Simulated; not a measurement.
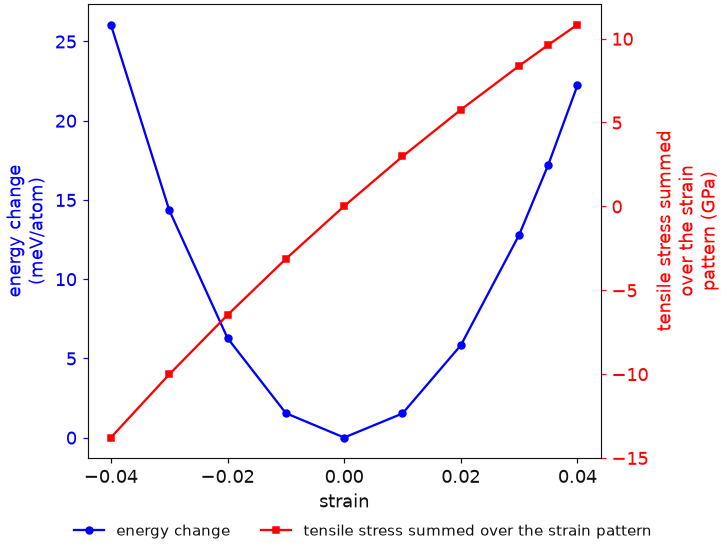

**Figure.** Energy change and tensile stress summed over the strain pattern against strain for SiO₂, space group R32 (No. 155).

The energy rises on both sides of the starting structure, which is therefore the lowest of these points. The energy change is 26.06 meV/atom at strain −0.040 and 22.23 meV/atom at 0.040; the lowest computed point is at strain 0.000 (0.00 meV/atom). The tensile stress summed over the strain pattern rises from −13.8 GPa at strain −0.040 to 10.8 GPa at 0.040, and changes sign near 0.000. The slope of stress against strain at the start, which at zero pressure is the clamped-ion constant C22, is 305 GPa.

How it was computed, with an electronic-structure code: homogeneous strain of a crystal along one Voigt pattern with engineering shear, fractional coordinates fixed, by plane-wave density functional theory with PAW datasets, free energies less that of the undisturbed cell; scalar-relativistic. Level: LDA, no spin polarisation.

| setting | value |
| --- | --- |
| wave cutoff | 420 eV |
| k mesh | 6×6×6 |
| occupations | Gaussian |
| smearing width | 0.05 eV |
| k shift | (0, 0, 0) (mesh steps) |
| start | relaxed |
| strain pattern | (0, 1, 0, 0, 0, 0) (xx yy zz yz xz xy with engineering shear) |

The given structure:
```
CELL_PARAMETERS angstrom
3.96212 2.28753 2.60648
-3.96212 2.28753 2.60648
0.00000 -4.57506 2.60648
ATOMIC_POSITIONS crystal
Si 0.71536 0.28464 0.50000
Si 0.50000 0.71536 0.28464
Si 0.28464 0.50000 0.71536
O 0.30903 0.69097 0.50000
O 0.50000 0.30903 0.69097
O 0.69097 0.50000 0.30903
O 0.00000 0.33349 0.66651
O 0.66651 0.00000 0.33349
O 0.33349 0.66651 0.00000
```

Timing: 10 of the runs behind this (LDA single point; inputs of 9 atoms) took 7.4 to 21 s of wall time each (median 15 s), on 2 threads of Intel Xeon Platinum 8259CL (Skylake/Cascade Lake). Launch command: `dft run input.yaml --threads 2 --pin off --max-ram 5120MiB --backend cpu --events-out ev --progress --plain --runs-dir out`. The hosts were shared, so the times are rough. The program was a development build.
